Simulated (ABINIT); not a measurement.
## Geometry relaxation, with input and output: TiB2

System: TiB2 (P6/mmm, 3 atoms in the cell).
Method: Kohn-Sham DFT of a periodic cell, PBE with D3(BJ), JTH PAW PBE v2.0, no spin polarisation (ABINIT 10.8.3).

The structure derives from an entry of the Crystallography Open Database. The input holds or restrains some coordinates.

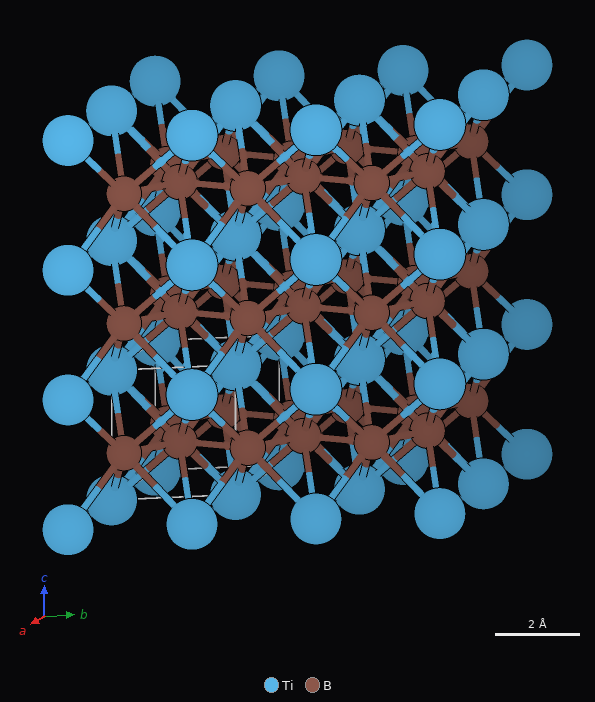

*The input geometry (ball-and-stick view of the cell of the calculation, repeated 2 × 3 × 3, seen slightly off an axis). An atom can appear more than once, as a periodic image.*

Near neighbours in the periodic cell (some may lie outside the picture): Ti has 12 B at 2.38 Å; B has 3 B at 1.75 Å and 6 Ti at 2.38 Å.

**Input**
```python
import json, os
import numpy as np
from ase.constraints import FixSymmetry
from ase.optimize import BFGS
from ase.filters import FrechetCellFilter
from ase.units import GPa
from ase.calculators.mixing import SumCalculator
from dftd3.ase import DFTD3
from ase.calculators.abinit import Abinit, AbinitProfile
from ase import Atoms

atoms = Atoms(['Ti', 'B', 'B'],
              cell=[[3.0292, 0.0, 0.0], [-1.5146, 2.6233641531, 0.0], [0.0, 0.0, 3.2284]],
              scaled_positions=[[0.0, 0.0, 0.0], [0.6666666667, 0.3333333333, 0.5], [0.3333333333, 0.6666666667, 0.5]],
              pbc=True)

profile = AbinitProfile(command='abinit', pp_paths=[os.path.abspath('pseudos')])
params = dict(
    pps='pawxml', xc='PBE',
    chksymtnons=0,
    tolsym=1e-05,
    ecut=408.1708,
    pawecutdg=816.3416,
    pawxcdev=0,
    pawovlp=-1,
    kptopt=1,
    ngkpt=[10, 10, 8],
    nshiftk=1,
    shiftk=[0.0, 0.0, 0.0],
    ixc=11,
    nband=13,
    occopt=3,
    tsmear=0.05,
    nstep=100,
    tolvrs=1e-09,
    prtwf=0,
    prtden=0,
    ecutsm=0.5,
)

atoms.calc = SumCalculator([Abinit(profile=profile, directory='run', **params), DFTD3(method='pbe', damping='d3bj')])
atoms.set_constraint(FixSymmetry(atoms, symprec=1e-4))
opt = BFGS(FrechetCellFilter(atoms), trajectory='opt.traj')
converged = opt.run(fmax=0.01, steps=30)
print('converged', converged)
print('cell (A)', np.round(atoms.cell[:], 5).tolist())
energy = atoms.get_potential_energy()
forces = atoms.get_forces()
stress = atoms.get_stress()
print(f'energy {energy:.6f} eV')
print('forces (eV/A)')
print(np.round(forces, 5))
print('stress (GPa, Voigt, tension positive)', np.round(stress / GPa, 4))
json.dump(dict(energy=energy, forces=forces.tolist(), stress=stress.tolist(), cell=atoms.cell.tolist(), frac=atoms.get_scaled_positions(wrap=False).tolist()), open('results.json', 'w'))
```

**File abinit.in**
```
chksymtnons 0
ecut 408.1708 eV
ecutsm 0.5
ixc 11
kptopt 1
natom 3
nband 13
ngkpt
10 10 8
nshiftk 1
nsppol 1
nstep 100
occopt 3
pawecutdg 816.3416 eV
pawovlp -1
pawxcdev 0
prtden 0
prtwf 0
shiftk
0.0 0.0 0.0
tolsym 1e-05
tolvrs 1e-09
tsmear 0.05 eV
#Definition of the unit cell
acell
1.00000000000000 1.00000000000000 1.00000000000000 Angstrom
rprim
3.00544219242260 0.00000000000000 0.00000000000000
-1.50272109621130 2.60278928824357 0.00000000000000
-0.00000000000000 -0.00000000000000 3.18840943063346
chkprim 0 # Allow non-primitive cells
#Definition of the atom types
ntypat 2
znucl 5 22
#Enumerate different atomic species
typat
 2 1 1
pseudos "./pseudos/B.GGA_PBE-JTH.xml,
./pseudos/Ti.GGA_PBE-JTH.xml"
#Definition of the atoms
xcart
0.00000000000000 0.00000000000000 0.00000000000000
2.83973131535680 1.63951963934746 3.01261030046645
-0.00000000000000 3.27903927869492 3.01261030046645
chkexit 1 # abinit.exit file in the running directory terminates after the current SCF
```

Run as:
```bash
python run.py
```

**Output**
```
Step          Energy          fmax
BFGS:    0    -1756.115686        0.391090
BFGS:    1    -1756.121341        0.328149
BFGS:    2    -1756.131922        0.044519
BFGS:    3    -1756.132007        0.046260
BFGS:    4    -1756.132148        0.030721
BFGS:    5    -1756.132232        0.011145
BFGS:    6    -1756.132232        0.001806
converged True
cell (A) [[3.00544, 0.0, 0.0], [-1.50272, 2.60279, 0.0], [-0.0, -0.0, 3.18841]]
energy -1756.132232 eV
forces (eV/A)
[[ 0.  0.  0.]
 [ 0. -0. -0.]
 [-0.  0.  0.]]
stress (GPa, Voigt, tension positive) [0.0348 0.0348 0.0161 0.     0.     0.    ]
```

**Trajectory as extended XYZ (Å, eV, eV/Å), 7 frames, from step=0 to step=6**
```
3
Lattice="3.0292 0.0000 0.0000 -1.5146 2.6234 0.0000 0.0000 0.0000 3.2284" Properties=species:S:1:pos:R:3:forces:R:3 step=0 energy=-1756.11569
Ti    0.0000    0.0000    0.0000    0.0000   0.0000   0.0000
B     1.5146    0.8745    1.6142    0.0000   0.0000   0.0000
B     0.0000    1.7489    1.6142    0.0000   0.0000   0.0000
3
Lattice="3.0238 0.0000 0.0000 -1.5119 2.6187 0.0000 0.0000 0.0000 3.2224" Properties=species:S:1:pos:R:3:forces:R:3 step=1 energy=-1756.12134
Ti    0.0000    0.0000    0.0000    0.0000   0.0000   0.0000
B     1.5119    0.8729    1.6112    0.0000   0.0000   0.0000
B     0.0000    1.7458    1.6112    0.0000   0.0000   0.0000
3
Lattice="3.0015 0.0000 0.0000 -1.5007 2.5993 0.0000 0.0000 0.0000 3.1959" Properties=species:S:1:pos:R:3:forces:R:3 step=2 energy=-1756.13192
Ti    0.0000    0.0000    0.0000    0.0000   0.0000   0.0000
B     1.5007    0.8664    1.5980    0.0000   0.0000   0.0000
B     0.0000    1.7329    1.5980    0.0000   0.0000   0.0000
3
Lattice="3.0024 0.0000 0.0000 -1.5012 2.6001 0.0000 0.0000 0.0000 3.1957" Properties=species:S:1:pos:R:3:forces:R:3 step=3 energy=-1756.13201
Ti    0.0000    0.0000    0.0000    0.0000   0.0000   0.0000
B     1.5012    0.8667    1.5979    0.0000   0.0000   0.0000
B     0.0000    1.7334    1.5979    0.0000   0.0000   0.0000
3
Lattice="3.0050 0.0000 0.0000 -1.5025 2.6024 0.0000 0.0000 0.0000 3.1924" Properties=species:S:1:pos:R:3:forces:R:3 step=4 energy=-1756.13215
Ti    0.0000    0.0000    0.0000    0.0000   0.0000   0.0000
B     1.5025    0.8675    1.5962    0.0000   0.0000   0.0000
B     0.0000    1.7349    1.5962    0.0000   0.0000   0.0000
3
Lattice="3.0056 0.0000 0.0000 -1.5028 2.6029 0.0000 0.0000 0.0000 3.1896" Properties=species:S:1:pos:R:3:forces:R:3 step=5 energy=-1756.13223
Ti    0.0000    0.0000    0.0000    0.0000   0.0000   0.0000
B     1.5028    0.8677    1.5948    0.0000   0.0000   0.0000
B     0.0000    1.7353    1.5948    0.0000   0.0000   0.0000
3
Lattice="3.0054 0.0000 0.0000 -1.5027 2.6028 0.0000 0.0000 0.0000 3.1884" Properties=species:S:1:pos:R:3:forces:R:3 step=6 energy=-1756.13223
Ti    0.0000    0.0000    0.0000    0.0000   0.0000   0.0000
B     1.5027    0.8676    1.5942    0.0000   0.0000   0.0000
B     0.0000    1.7352    1.5942    0.0000   0.0000   0.0000
```

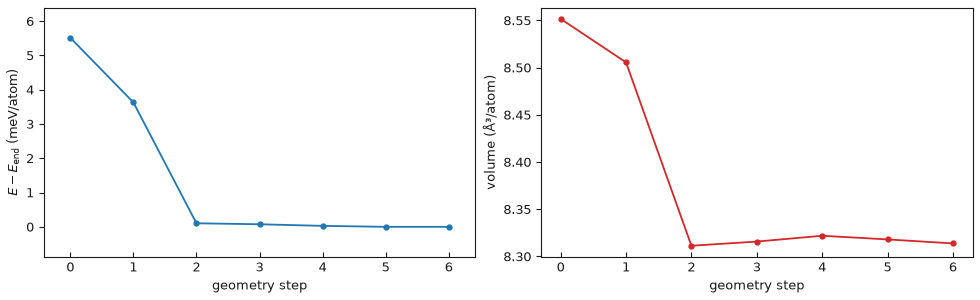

*Progress of the restrained relaxation, step by step (steps are counted from 0).*

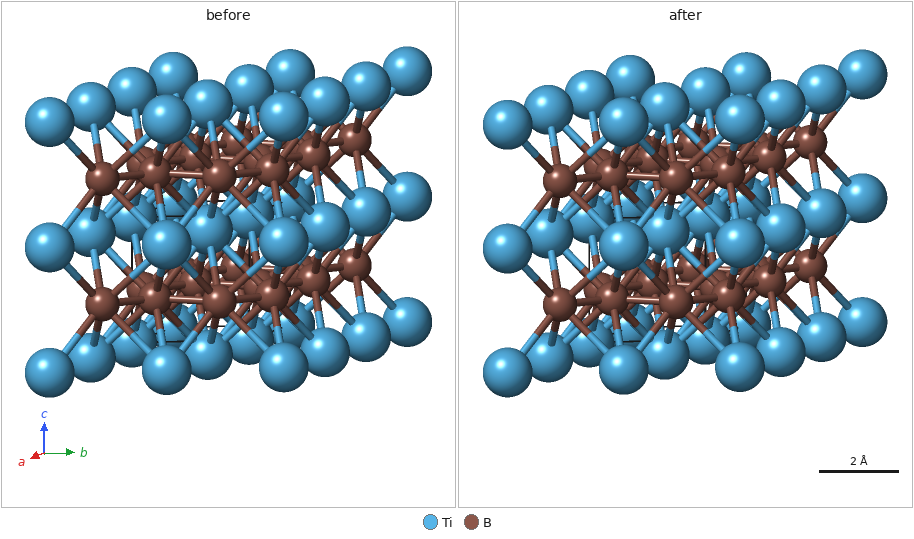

*Before (left) and after (right) the restrained relaxation, at one scale (ball-and-stick view of the cell of the calculation, repeated 3 × 2 × 2, seen slightly off an axis).*

The energy falls by 5.5 meV per atom in 6 geometry steps. All forces vanish by symmetry, so only the cell relaxes. The atoms keep their places relative to the cell (all moves are under 0.005 Å). The volume changes by −2.8 %, with a = b 3.029 → 3.005 Å (−0.8 %), c 3.228 → 3.188 Å (−1.2 %). Among the contacts that change: Ti1–B2 2.380 → 2.356 Å, B2–B3 1.749 → 1.735 Å. The space group stays P6/mmm (No. 191). (Atoms are counted from 1 in the order of the input.)

**Key numbers**

```csv
quantity,value
outcome,converged under the restraints of the input
space group (tolerance 0.01 Å),P6/mmm (191)
electrons treated,18
free energy,−1756.1322 eV
dispersion energy,−1.2935 eV
gap on the k-point mesh,none (metallic)
pressure,−0.03 GPa
final volume,24.94 Å³
"largest force (length of the vector) at the end, held atoms and coordinates included",under 0.001 eV/Å
final cell,"a = 3.005 Å, b = 3.005 Å, c = 3.188 Å, α = 90.00°, β = 90.00°, γ = 120.00°"
hardware,"1 thread of Arm Neoverse V2, 24 GiB of memory available, shared host"
wall time,98 s
peak memory,0.1 GiB
```
